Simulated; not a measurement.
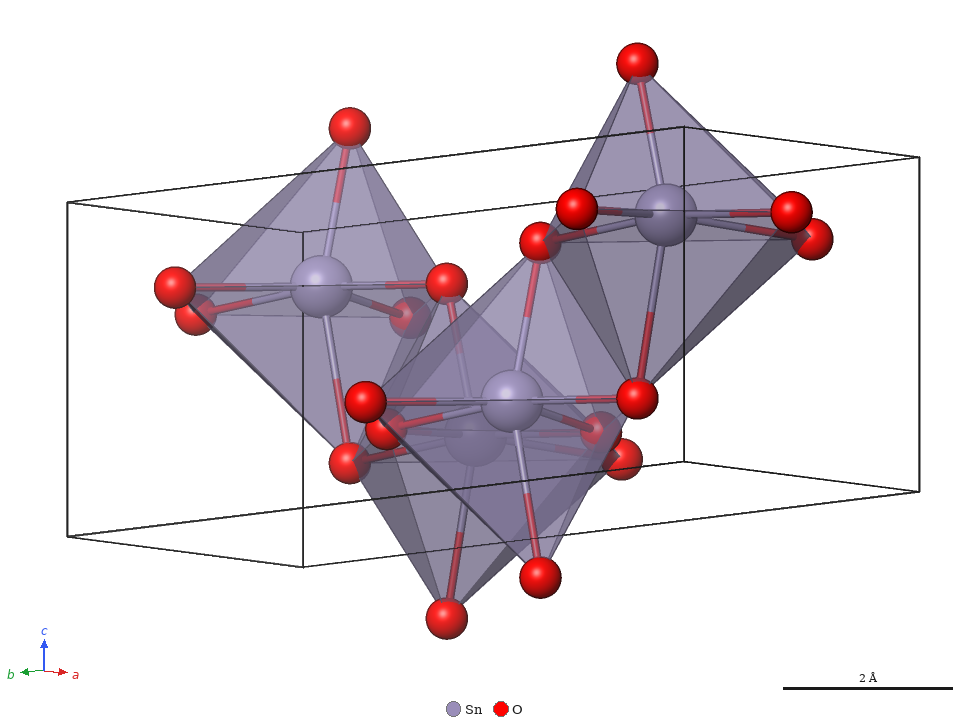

View from a general direction, drawn as a polyhedral model. Atoms at the boundary of the conventional unit cell (the box) are drawn once for each face, edge or corner they touch. A few atoms beyond the faces are included.

SnO2, space group Ima2 (No. 46), a = 4.00 Å, b = 10.20 Å, c = 4.00 Å, α = 90.00°, β = 90.00°, γ = 90.00°.

Computational set-up: DFT r2SCAN, scalar-relativistic, plane waves, PAW, a basis cut at 500 eV, k-points about 0.22 Å⁻¹ apart, Gaussian smearing of 0.05 eV, no spin polarisation.

> What does the calculation say: metal or gapped?

A semiconductor at this level, with a gap of 2.37 eV on the k-mesh (the true edges may lie between mesh points, so the gap can be somewhat smaller).

> Would the cell expand or shrink if it could?

The computed pressure is 2.8 GPa (compressed: it would expand). The stress isn't hydrostatic: its largest component is 9.1 GPa in size.

The initial geometry was a structure listed in the Materials Project. The cell was then strained or its atoms displaced on purpose. An electronic-structure calculation with the program was run on it.

At this level of theory the run's own cell isn't at rest (forces up to 2.8 eV/Å), so its distances can differ from those at equilibrium, the more so the softer the solid.

Time and hardware: the r2SCAN single point behind this (6 atoms in its input) took 61 s of wall time on one thread of Intel Xeon at 2.7 GHz, with a peak memory of 0.77 GiB. Command: `dft run input.yaml --threads 1 --pin off --max-ram 2560MiB --backend cpu --events-out ev --progress --plain --runs-dir out`. The host was shared, so the time is rough. The program was a development build.
